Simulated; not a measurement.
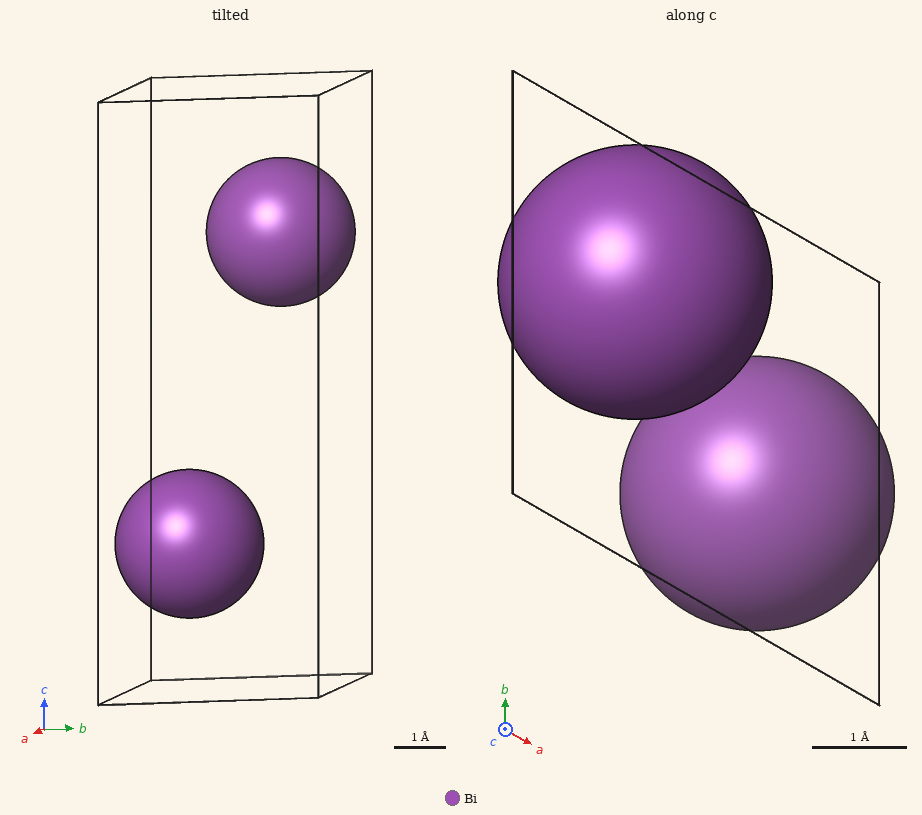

Drawn in the space-filling manner and seen slightly off an axis and along the c axis. Thin lines show the simulation cell, with boundary atoms drawn in all their periodic places.

Give a description of the structure.

The element is bismuth. The cell holds two atoms.

Starting structure: a structure as deposited in the Crystallography Open Database. The cell was then strained or its atoms displaced on purpose. It went into a calculation with the program.

Timing: the run behind this (2 atoms in its input) needed 4.6 s (wall time) on one thread of Intel Xeon 6975P-C (Granite Rapids), with a peak memory of 0.3 GiB. The host was shared, and the program was a development build.
